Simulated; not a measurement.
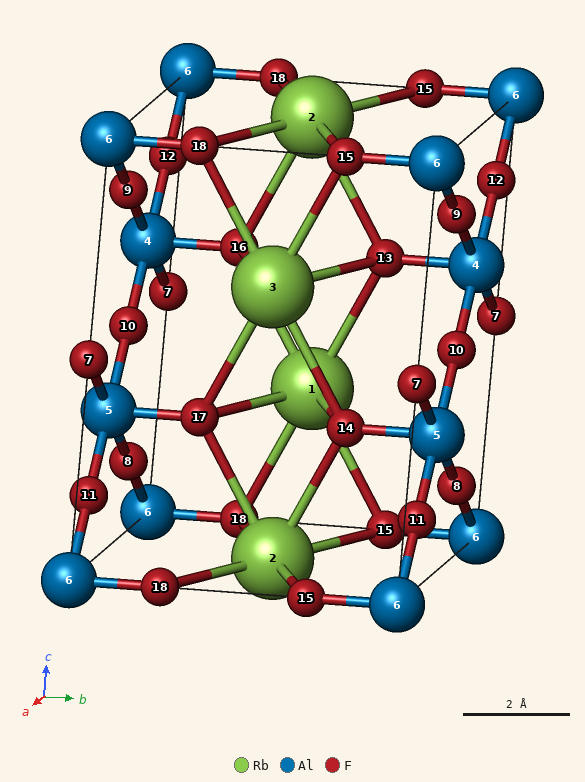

Figure 1. The starting structure (ball-and-stick view of the cell of the calculation, seen slightly off an axis; atoms are numbered from 1 in the order of the input).

## Run report: RbAlF4, molecular dynamics (part 1 of 2)

The run: molecular dynamics of RbAlF4 (18 atoms in the cell). Method and program: DFT PBE, scalar-relativistic, plane waves, PAW, no spin polarisation.

The structure derives from an entry of the Crystallography Open Database. Some settings of this run were made unusual or wrong on purpose. Figures and captions count atoms from 1; the log counts them from 0 in places.

Input file
```yaml
crystal:
  lattice:
    - [-3.7767000304, 3.7767000304, 0.0]
    - [0.0, 0.0, -6.5096616361]
    - [-3.7767000304, -7.5534000608, 0.0]
  atoms:
    - { symbol: Rb, position: [0.1666666667, 0.5, 0.3333333333] }
    - { symbol: Rb, position: [0.5, 0.5, 0.0] }
    - { symbol: Rb, position: [0.8333333333, 0.5, 0.6666666667] }
    - { symbol: Al, position: [0.3333333333, 0.0, 0.6666666667] }
    - { symbol: Al, position: [0.6666666667, 0.0, 0.3333333333] }
    - { symbol: Al, position: [0.0, 0.0, 0.0] }
    - { symbol: F, position: [0.0, 0.0, 0.5] }
    - { symbol: F, position: [0.3333333333, 0.0, 0.1666666667] }
    - { symbol: F, position: [0.6666666667, 0.0, 0.8333333333] }
    - { symbol: F, position: [0.5, 0.0, 0.5] }
    - { symbol: F, position: [0.8333333333, 0.0, 0.1666666667] }
    - { symbol: F, position: [0.1666666667, 0.0, 0.8333333333] }
    - { symbol: F, position: [0.3333333333, 0.723, 0.6666666667] }
    - { symbol: F, position: [0.6666666667, 0.723, 0.3333333333] }
    - { symbol: F, position: [0.0, 0.723, 0.0] }
    - { symbol: F, position: [0.3333333333, 0.277, 0.6666666667] }
    - { symbol: F, position: [0.6666666667, 0.277, 0.3333333333] }
    - { symbol: F, position: [0.0, 0.277, 0.0] }
basis:
  ecutwfc: 420
kpoints:
  mp_grid: { grid: [2, 2, 2], shift: [0.5, 0.5, 0.5] }
hamiltonian:
  xc: pbe
scf:
  occupations: { method: fermi_dirac, width: 0.2241 }
  lower_state_search: "off"
  convergence: { dr2_threshold: 1.0e-07 }
output:
  forces: true
  stress: true
md:
  timestep: 8.0
  n_steps: 30
  ensemble: nve
  temperature: 2600.0
  initial_velocities: maxwell_boltzmann
  seed: 76930
```

Run on 4 threads of Intel Xeon (Granite Rapids), 192 GiB of memory available, shared host.

Launch command:
```bash
dft run input.yaml --threads 4 --pin off --max-ram 5120MiB --backend cpu --events-out ev --progress --plain --runs-dir out
```

Output
```
Warning: md: disabling space-group detection — thermal motion breaks the input geometry's symmetry, so no spatial operation reduces the k-mesh or symmetrises the density; time reversal is kept, so that k and −k are solved as one point where they differ and the mesh holds both, and exact exchange and, on two spinor components, a DFT+U term hold to it where the run has them: on two components no moment then forms, and a state that bears one, which a typed moment (crystal.atoms[].spin; refused beside efield: under a hybrid functional) reaches, can lie lower, under hf by electronvolts; crystal.symmetry.detect: false (a key that needs symmetry detection or time reversal refuses this as the deck is read) with time_reversal: false beside it drops time reversal too
Warning: output.stress: scf.convergence.dr2_threshold = 1e-7 eV (the SCF's general default) is looser than the 1.8e-9 eV advised for a printed stress (1e-10 eV for each atom of the cell: 18). What an SCF threshold leaves in a stress goes as its square root, and in the free energy as the threshold itself, and one threshold admits the most on a small cell: of the crystals measured, under no hybrid functional and no lock of the moments, on runs that ended without the residual-converged pass, on stresses that held no estimate of that error, the worst erred by over 100 MPa in a component at 1e-7 eV an atom and by under 5 at 1e-10. Set scf.convergence.dr2_threshold to 1.8e-9 eV or tighter. The threshold is an SCF's pass mark: one that does not reach it within its budget of iterations ends unconverged, or closes short of it on a stop that the run arms, and scf.convergence.dr2_threshold's page says what that costs each kind of run
band count auto-derived: 82 (N_el = 120.0; filled up to band 60; 78 by the electrons, moments and atoms)
Engine: dft, x86_64-unknown-linux-gnu
Pseudopotentials: kind: paw
Pseudopotential: Rb, paw, valence charge 9, recommended cutoff 420 eV (normal), Rb.paw
Pseudopotential: Al, paw, valence charge 3, recommended cutoff 420 eV (normal), Al.paw
Pseudopotential: F, paw, valence charge 7, recommended cutoff 420 eV (normal), F.paw
Functional definition: PBE
  parameter kappa = 0.804
  parameter beta = 0.06672455060314922
  exchange = pbe_x(kappa = kappa, mu = beta*pi^2/3)
  correlation = pbe_c(beta = beta)
Crystal: 18 atoms, lattice volume = 278.551 Å³
Basis set: ecut = 420 eV, 5395 PW (Γ), exchange–correlation on 72×90×120 points (8 copies of the dense FFT grid, shifted against one another)
Bands: 82, of which v1, the nominal top of the filled ones, is band 60 counted from 1 (59 counted from 0)
Symmetry: 1 space group operations
k-points: 4 of 8 (time reversal used)
Non-local potential: Rb, projectors of the file, l = 0: 3, l = 1: 2, l = 2: 2
Non-local potential: Al, projectors of the file, l = 0: 2, l = 1: 2, l = 2: 1
Non-local potential: F, projectors of the file, l = 0: 2, l = 1: 2, l = 2: 1
PAW form: soft (Blöchl's): semilocal exchange-correlation on the pseudo side does not see the compensation charge
PAW one-centre angular grid: Rb, 110 points (default); XC on 64 Gauss nodes
PAW one-centre angular grid: Al, 110 points (default); XC on 64 Gauss nodes
PAW one-centre angular grid: F, 110 points (default); XC on 64 Gauss nodes
Initial density: superposition of atomic densities (neutral atoms: chi_scale 0, normalization atom), corrected by the library's trained network
Initial wavefunctions: pseudopotential atomic-orbital guess
Functional: x = pbe(κ = 0.804, μ = 0.2195149727645171), c = pbe(β = 0.06672455060314922)
SCF iter   1: F=—  HF=-21141.578302 eV  |F-HF|=—  |Δ(HF+E_count)|=         —  Δρ=5.32e-4  dr2=1.45e-4  ethr=1.77e-3  ⟨swp⟩=7.5  Hψ=1591  notcnv=0
preconditioner: auto → Resta (q_TF=auto, 2.371 Å⁻¹)  ε∞=2.8  [insulator: Δε(μ)=7.649 eV  Ē_g=18.319 eV  σ=0.224 eV  W_gap=1.00  n_scr=60 (ndim 8)  ℏωp=24.4 eV  f_vac=0.109  D(μ)=0.00/eV (n_scr^D=0)  ε∞_Penn≈2.8]
SCF iter   2: F=—  HF=-21141.580016 eV  |F-HF|=—  |Δ(HF+E_count)|=   1.71e-3  Δρ=3.78e-4  dr2=1.57e-4  ethr=1.21e-7  ⟨swp⟩=3.0  Hψ=832  notcnv=0
SCF iter   3: F=—  HF=-21141.580330 eV  |F-HF|=—  |Δ(HF+E_count)|=   3.15e-4  Δρ=1.82e-4  dr2=2.30e-5  ethr=1.21e-7  ⟨swp⟩=2.0  Hψ=472  notcnv=0
SCF iter   4: F=—  HF=-21141.579132 eV  |F-HF|=—  |Δ(HF+E_count)|=   1.20e-3  Δρ=4.62e-5  dr2=2.96e-6  ethr=1.92e-8  ⟨swp⟩=2.0  Hψ=532  notcnv=0
SCF iter   5: F=—  HF=-21141.579137 eV  |F-HF|=—  |Δ(HF+E_count)|=   5.24e-6  Δρ=2.54e-5  dr2=1.05e-6  ethr=2.47e-9  ⟨swp⟩=2.0  Hψ=520  notcnv=0
SCF iter   6: F=—  HF=-21141.579138 eV  |F-HF|=—  |Δ(HF+E_count)|=   5.94e-8  Δρ=1.10e-5  dr2=1.92e-7  ethr=8.72e-10  ⟨swp⟩=2.0  Hψ=412  notcnv=0
SCF iter   7: F=-21141.579138 eV  HF=-21141.579138 eV  |F-HF|=1.90e-9  |Δ(HF+E_count)|=   9.85e-8  Δρ=1.36e-6  dr2=3.90e-9  ethr=8.33e-11  ⟨swp⟩=4.0  Hψ=1003  notcnv=0
SCF 1 converged in 7 iterations: F = -21141.579138 eV  dr2 = 3.90e-9
  greatest PAW one-centre occupation: 0.973 electrons in one spin orbital (limit 2), on the Rb atom at site 1 (counted from 0), in its partial waves of l = 0
md step     0: t =     0.00 fs  T =  2600.0 K  F+E_penalty+E_count = -21141.57913765 eV  E_kin = 5.713292 eV  conserved = -21135.86584570 eV  P_inst = -0.6432 GPa  (7 SCF iters)
Initial density: handed on by an earlier stage of this run
Initial wavefunctions: those handed on with the density
iter 1 solved again at ethr=3.47e-4 eV; its pass at ethr=3.10e-3 eV (dr2=4.16e-1 eV) is discarded
SCF iter   1: F=—  HF=-21140.312829 eV  |F-HF|=—  |Δ(HF+E_count)|=         —  Δρ=1.89e-2  dr2=4.19e-1  ethr=3.47e-4  ⟨swp⟩=1.0  Hψ=2078  notcnv=0
preconditioner: auto → Resta (q_TF=auto, 2.371 Å⁻¹)  ε∞=2.8  [insulator: Δε(μ)=7.185 eV  Ē_g=18.256 eV  σ=0.224 eV  W_gap=1.00  n_scr=60 (ndim 8)  ℏωp=24.4 eV  f_vac=0.105  D(μ)=0.00/eV (n_scr^D=0)  ε∞_Penn≈2.8]
SCF iter   2: F=—  HF=-21140.264700 eV  |F-HF|=—  |Δ(HF+E_count)|=   4.81e-2  Δρ=9.66e-3  dr2=1.20e-1  ethr=3.47e-4  ⟨swp⟩=1.0  Hψ=328  notcnv=0
SCF iter   3: F=—  HF=-21140.257916 eV  |F-HF|=—  |Δ(HF+E_count)|=   6.78e-3  Δρ=3.28e-3  dr2=1.99e-2  ethr=9.98e-5  ⟨swp⟩=2.0  Hψ=520  notcnv=0
SCF iter   4: F=—  HF=-21140.253384 eV  |F-HF|=—  |Δ(HF+E_count)|=   4.53e-3  Δρ=8.11e-4  dr2=1.70e-3  ethr=1.66e-5  ⟨swp⟩=2.0  Hψ=495  notcnv=0
SCF iter   5: F=—  HF=-21140.253339 eV  |F-HF|=—  |Δ(HF+E_count)|=   4.56e-5  Δρ=2.33e-4  dr2=1.20e-4  ethr=1.42e-6  ⟨swp⟩=2.0  Hψ=420  notcnv=0
SCF iter   6: F=—  HF=-21140.253378 eV  |F-HF|=—  |Δ(HF+E_count)|=   3.93e-5  Δρ=1.79e-4  dr2=5.22e-5  ethr=1.00e-7  ⟨swp⟩=2.0  Hψ=520  notcnv=0
SCF iter   7: F=—  HF=-21140.253354 eV  |F-HF|=—  |Δ(HF+E_count)|=   2.37e-5  Δρ=2.25e-5  dr2=1.06e-6  ethr=4.35e-8  ⟨swp⟩=2.0  Hψ=496  notcnv=0
SCF iter   8: F=—  HF=-21140.253356 eV  |F-HF|=—  |Δ(HF+E_count)|=   1.48e-6  Δρ=1.19e-5  dr2=2.36e-7  ethr=8.81e-10  ⟨swp⟩=2.0  Hψ=512  notcnv=0
SCF iter   9: F=-21140.253356 eV  HF=-21140.253356 eV  |F-HF|=1.79e-8  |Δ(HF+E_count)|=   2.12e-8  Δρ=4.98e-6  dr2=3.82e-8  ethr=8.33e-11  ⟨swp⟩=4.0  Hψ=1004  notcnv=0
SCF 2 converged in 9 iterations: F = -21140.253356 eV  dr2 = 3.82e-8
md step     1: t =     8.00 fs  T =  2065.0 K  F+E_penalty+E_count = -21140.25335553 eV  E_kin = 4.537590 eV  conserved = -21135.71576577 eV  P_inst = 0.0704 GPa  (9 SCF iters)
[... from here on the SCF iterations and repeated set-up lines of each step are left out, up to the last step ...]
SCF 3 converged in 9 iterations: F = -21138.584030 eV  dr2 = 6.79e-9
md step     2: t =    16.00 fs  T =  1377.3 K  F+E_penalty+E_count = -21138.58402975 eV  E_kin = 3.026594 eV  conserved = -21135.55743576 eV  P_inst = 1.0577 GPa  (9 SCF iters)
SCF 4 converged in 9 iterations: F = -21138.525263 eV  dr2 = 6.03e-9
md step     3: t =    24.00 fs  T =  1309.9 K  F+E_penalty+E_count = -21138.52526318 eV  E_kin = 2.878310 eV  conserved = -21135.64695279 eV  P_inst = 0.4093 GPa  (9 SCF iters)
SCF 5 converged in 9 iterations: F = -21138.843278 eV  dr2 = 1.13e-8
md step     4: t =    32.00 fs  T =  1435.5 K  F+E_penalty+E_count = -21138.84327761 eV  E_kin = 3.154327 eV  conserved = -21135.68895064 eV  P_inst = 0.0883 GPa  (9 SCF iters)
SCF 6 converged in 8 iterations: F = -21138.792808 eV  dr2 = 6.52e-8
md step     5: t =    40.00 fs  T =  1407.5 K  F+E_penalty+E_count = -21138.79280842 eV  E_kin = 3.092861 eV  conserved = -21135.69994692 eV  P_inst = 0.5277 GPa  (8 SCF iters)
SCF 7 converged in 8 iterations: F = -21138.463517 eV  dr2 = 4.69e-8
md step     6: t =    48.00 fs  T =  1292.2 K  F+E_penalty+E_count = -21138.46351691 eV  E_kin = 2.839418 eV  conserved = -21135.62409847 eV  P_inst = 1.1817 GPa  (8 SCF iters)
SCF 8 converged in 9 iterations: F = -21138.641642 eV  dr2 = 8.82e-9
md step     7: t =    56.00 fs  T =  1336.8 K  F+E_penalty+E_count = -21138.64164231 eV  E_kin = 2.937603 eV  conserved = -21135.70403920 eV  P_inst = 1.2071 GPa  (9 SCF iters)
SCF 9 converged in 9 iterations: F = -21138.544049 eV  dr2 = 1.06e-8
md step     8: t =    64.00 fs  T =  1313.1 K  F+E_penalty+E_count = -21138.54404851 eV  E_kin = 2.885373 eV  conserved = -21135.65867554 eV  P_inst = 2.0244 GPa  (9 SCF iters)
SCF 10 converged in 9 iterations: F = -21138.343934 eV  dr2 = 1.53e-8
md step     9: t =    72.00 fs  T =  1192.8 K  F+E_penalty+E_count = -21138.34393355 eV  E_kin = 2.621058 eV  conserved = -21135.72287596 eV  P_inst = 3.3604 GPa  (9 SCF iters)
SCF 11 converged in 9 iterations: F = -21138.177576 eV  dr2 = 3.77e-9
md step    10: t =    80.00 fs  T =  1202.0 K  F+E_penalty+E_count = -21138.17757610 eV  E_kin = 2.641327 eV  conserved = -21135.53624911 eV  P_inst = 3.9542 GPa  (9 SCF iters)
SCF 12 converged in 9 iterations: F = -21138.857487 eV  dr2 = 2.01e-8
md step    11: t =    88.00 fs  T =  1459.6 K  F+E_penalty+E_count = -21138.85748693 eV  E_kin = 3.207414 eV  conserved = -21135.65007331 eV  P_inst = 2.0807 GPa  (9 SCF iters)
SCF 13 converged in 8 iterations: F = -21138.238402 eV  dr2 = 9.41e-8
md step    12: t =    96.00 fs  T =  1222.1 K  F+E_penalty+E_count = -21138.23840243 eV  E_kin = 2.685526 eV  conserved = -21135.55287680 eV  P_inst = 1.7193 GPa  (8 SCF iters)
SCF 14 converged in 9 iterations: F = -21137.584178 eV  dr2 = 7.06e-9
md step    13: t =   104.00 fs  T =   919.2 K  F+E_penalty+E_count = -21137.58417824 eV  E_kin = 2.019968 eV  conserved = -21135.56421052 eV  P_inst = 1.4884 GPa  (9 SCF iters)
SCF 15 converged in 8 iterations: F = -21137.014410 eV  dr2 = 7.20e-8
md step    14: t =   112.00 fs  T =   693.6 K  F+E_penalty+E_count = -21137.01441023 eV  E_kin = 1.524145 eV  conserved = -21135.49026493 eV  P_inst = 1.7293 GPa  (8 SCF iters)
SCF 16 converged in 8 iterations: F = -21137.241695 eV  dr2 = 8.03e-8
md step    15: t =   120.00 fs  T =   776.1 K  F+E_penalty+E_count = -21137.24169548 eV  E_kin = 1.705344 eV  conserved = -21135.53635150 eV  P_inst = 1.4775 GPa  (8 SCF iters)
SCF 17 converged in 8 iterations: F = -21137.853658 eV  dr2 = 3.79e-8
md step    16: t =   128.00 fs  T =  1053.2 K  F+E_penalty+E_count = -21137.85365784 eV  E_kin = 2.314242 eV  conserved = -21135.53941596 eV  P_inst = 1.6843 GPa  (8 SCF iters)
SCF 18 converged in 9 iterations: F = -21138.680165 eV  dr2 = 8.21e-9
md step    17: t =   136.00 fs  T =  1412.2 K  F+E_penalty+E_count = -21138.68016471 eV  E_kin = 3.103099 eV  conserved = -21135.57706576 eV  P_inst = 2.1942 GPa  (9 SCF iters)
SCF 19 converged in 8 iterations: F = -21139.143711 eV  dr2 = 5.16e-8
md step    18: t =   144.00 fs  T =  1603.7 K  F+E_penalty+E_count = -21139.14371085 eV  E_kin = 3.524055 eV  conserved = -21135.61965605 eV  P_inst = 2.9789 GPa  (8 SCF iters)
SCF 20 converged in 8 iterations: F = -21138.741770 eV  dr2 = 8.44e-8
md step    19: t =   152.00 fs  T =  1431.3 K  F+E_penalty+E_count = -21138.74176996 eV  E_kin = 3.145215 eV  conserved = -21135.59655538 eV  P_inst = 4.1463 GPa  (8 SCF iters)
SCF 21 converged in 9 iterations: F = -21138.023038 eV  dr2 = 4.42e-9
md step    20: t =   160.00 fs  T =  1186.3 K  F+E_penalty+E_count = -21138.02303771 eV  E_kin = 2.606803 eV  conserved = -21135.41623463 eV  P_inst = 4.9175 GPa  (9 SCF iters)
SCF 22 converged in 9 iterations: F = -21138.546108 eV  dr2 = 4.05e-8
md step    21: t =   168.00 fs  T =  1327.3 K  F+E_penalty+E_count = -21138.54610845 eV  E_kin = 2.916618 eV  conserved = -21135.62949026 eV  P_inst = 3.5790 GPa  (9 SCF iters)
SCF 23 converged in 8 iterations: F = -21138.277863 eV  dr2 = 7.63e-8
md step    22: t =   176.00 fs  T =  1245.1 K  F+E_penalty+E_count = -21138.27786334 eV  E_kin = 2.735967 eV  conserved = -21135.54189610 eV  P_inst = 3.2421 GPa  (8 SCF iters)
SCF 24 converged in 9 iterations: F = -21138.107217 eV  dr2 = 7.56e-9
md step    23: t =   184.00 fs  T =  1157.8 K  F+E_penalty+E_count = -21138.10721738 eV  E_kin = 2.544145 eV  conserved = -21135.56307215 eV  P_inst = 2.7578 GPa  (9 SCF iters)
SCF 25 converged in 8 iterations: F = -21137.930295 eV  dr2 = 8.62e-8
md step    24: t =   192.00 fs  T =  1097.1 K  F+E_penalty+E_count = -21137.93029475 eV  E_kin = 2.410809 eV  conserved = -21135.51948612 eV  P_inst = 2.5818 GPa  (8 SCF iters)
SCF 26 converged in 9 iterations: F = -21138.336794 eV  dr2 = 1.18e-8
md step    25: t =   200.00 fs  T =  1280.7 K  F+E_penalty+E_count = -21138.33679350 eV  E_kin = 2.814177 eV  conserved = -21135.52261660 eV  P_inst = 2.0687 GPa  (9 SCF iters)
SCF 27 converged in 8 iterations: F = -21139.107392 eV  dr2 = 9.34e-8
md step    26: t =   208.00 fs  T =  1572.3 K  F+E_penalty+E_count = -21139.10739207 eV  E_kin = 3.455093 eV  conserved = -21135.65229896 eV  P_inst = 1.1142 GPa  (8 SCF iters)
SCF 28 converged in 9 iterations: F = -21138.621737 eV  dr2 = 1.45e-8
md step    27: t =   216.00 fs  T =  1413.5 K  F+E_penalty+E_count = -21138.62173719 eV  E_kin = 3.106060 eV  conserved = -21135.51567763 eV  P_inst = 2.0996 GPa  (9 SCF iters)
SCF 29 converged in 9 iterations: F = -21138.663280 eV  dr2 = 1.83e-8
md step    28: t =   224.00 fs  T =  1415.6 K  F+E_penalty+E_count = -21138.66328009 eV  E_kin = 3.110701 eV  conserved = -21135.55257948 eV  P_inst = 2.1959 GPa  (9 SCF iters)
SCF 30 converged in 9 iterations: F = -21138.966680 eV  dr2 = 2.19e-8
md step    29: t =   232.00 fs  T =  1544.7 K  F+E_penalty+E_count = -21138.96667958 eV  E_kin = 3.394315 eV  conserved = -21135.57236421 eV  P_inst = 1.8611 GPa  (9 SCF iters)
iter 1 solved again at ethr=2.32e-4 eV; its pass at ethr=3.10e-3 eV (dr2=2.79e-1 eV) is discarded
SCF iter   1: F=—  HF=-21139.209104 eV  |F-HF|=—  |Δ(HF+E_count)|=         —  Δρ=1.56e-2  dr2=2.79e-1  ethr=2.32e-4  ⟨swp⟩=1.0  Hψ=2031  notcnv=0
preconditioner: auto → Resta (q_TF=auto, 2.371 Å⁻¹)  ε∞=2.8  [insulator: Δε(μ)=6.716 eV  Ē_g=18.153 eV  σ=0.224 eV  W_gap=1.00  n_scr=60 (ndim 8)  ℏωp=24.4 eV  f_vac=0.131  D(μ)=0.00/eV (n_scr^D=0)  ε∞_Penn≈2.8]
SCF iter   2: F=—  HF=-21139.171698 eV  |F-HF|=—  |Δ(HF+E_count)|=   3.74e-2  Δρ=7.74e-3  dr2=7.48e-2  ethr=2.32e-4  ⟨swp⟩=2.2  Hψ=386  notcnv=0
SCF iter   3: F=—  HF=-21139.166840 eV  |F-HF|=—  |Δ(HF+E_count)|=   4.86e-3  Δρ=2.81e-3  dr2=1.50e-2  ethr=6.23e-5  ⟨swp⟩=2.0  Hψ=514  notcnv=0
SCF iter   4: F=—  HF=-21139.163369 eV  |F-HF|=—  |Δ(HF+E_count)|=   3.47e-3  Δρ=6.09e-4  dr2=1.24e-3  ethr=1.25e-5  ⟨swp⟩=2.0  Hψ=524  notcnv=0
SCF iter   5: F=—  HF=-21139.163305 eV  |F-HF|=—  |Δ(HF+E_count)|=   6.40e-5  Δρ=2.46e-4  dr2=1.15e-4  ethr=1.03e-6  ⟨swp⟩=2.0  Hψ=482  notcnv=0
SCF iter   6: F=—  HF=-21139.163304 eV  |F-HF|=—  |Δ(HF+E_count)|=   7.90e-7  Δρ=1.30e-4  dr2=2.74e-5  ethr=9.61e-8  ⟨swp⟩=2.2  Hψ=525  notcnv=0
SCF iter   7: F=—  HF=-21139.163163 eV  |F-HF|=—  |Δ(HF+E_count)|=   1.41e-4  Δρ=2.79e-5  dr2=1.67e-6  ethr=2.28e-8  ⟨swp⟩=2.0  Hψ=522  notcnv=0
SCF iter   8: F=—  HF=-21139.163164 eV  |F-HF|=—  |Δ(HF+E_count)|=   1.12e-6  Δρ=1.55e-5  dr2=3.91e-7  ethr=1.40e-9  ⟨swp⟩=2.0  Hψ=526  notcnv=0
SCF iter   9: F=-21139.163164 eV  HF=-21139.163164 eV  |F-HF|=9.58e-9  |Δ(HF+E_count)|=   7.40e-9  Δρ=2.66e-6  dr2=1.40e-8  ethr=8.33e-11  ⟨swp⟩=4.0  Hψ=1000  notcnv=0
SCF 31 converged in 9 iterations: F = -21139.163164 eV  dr2 = 1.40e-8
md step    30: t =   240.00 fs  T =  1588.7 K  F+E_penalty+E_count = -21139.16316447 eV  E_kin = 3.491012 eV  conserved = -21135.67215296 eV  P_inst = 1.4943 GPa  (9 SCF iters)
```

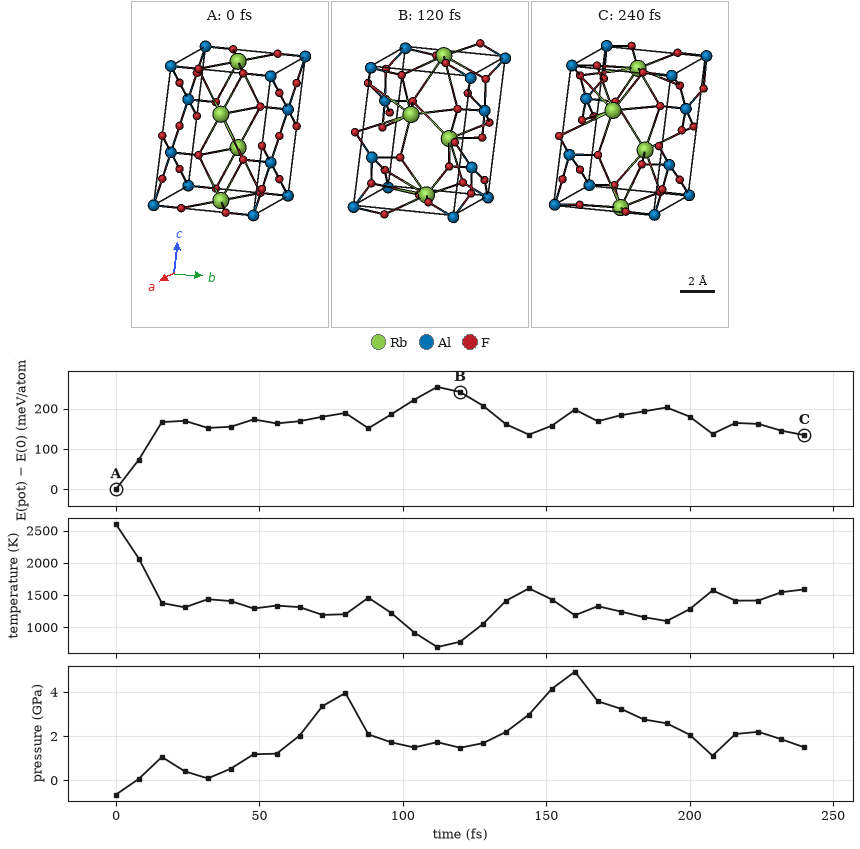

Figure 2. Frames of the molecular dynamics (ball-and-stick, simulation cell, seen slightly off an axis) above the curves, on which the letters mark them. The trajectory kept here has 31 frames over 240 fs. The temperature starts at 2600 K, ranges from 694 to 2600 K and averages 1319 K over the second half. The potential energy ends 134.2 meV/atom above its first value. The conserved quantity stays within 25 meV/atom. With the common drift removed, the root-mean-square displacement is 0.36 Å, and F12 has moved furthest (0.65 Å).

```
SCF converged after 9 iterations
Free energy (F): -21139.163164 eV
Harris-Foulkes:  -21139.163164 eV  (|F-HF|=9.58e-9)
Internal energy: -21139.163160 eV  (E = F + TS)
E sigma→0 (E₀):  -21139.163162 eV
Entropy (-TS):   -0.000004 eV (-0.000 meV/atom)
Fermi energy:    5.099799 eV
--- Per-component energies (eV) ---
  E_band       = -733.846267
  E_kinetic    = 3147.572773
  E_local      = -9752.527189  (includes V_loc(G=0)·N_el)
  E_nonlocal   = 1425.951352
  E_hartree    = 3548.559313
  E_xc         = -1476.310963
  E_vxc        = -1735.222158  (∫ρ·V_xc dr)
  E_paw        = -11663.932060  (= ΣΔE_a)
  E_vpaw       = -916.766553  (= ΣTr[D̂ρ^β])
  E_aug_tail   = 0.024927  (compensation charges beyond the density's cutoff)
  E_ewald      = -6368.501312
  E_smearing   = -0.000004  (= −TS)
  E_closure    = 0.000000  (closes the sum)
  Σ components = -21139.163164   (vs F -21139.163164, Δ=0.00e0)
```

Cost: the PBE dynamics run behind this (18 atoms in its input) took 54 s (wall time) on 4 threads of Intel Xeon 6975P-C (Granite Rapids). The machine was shared with other jobs. The program was a development build.
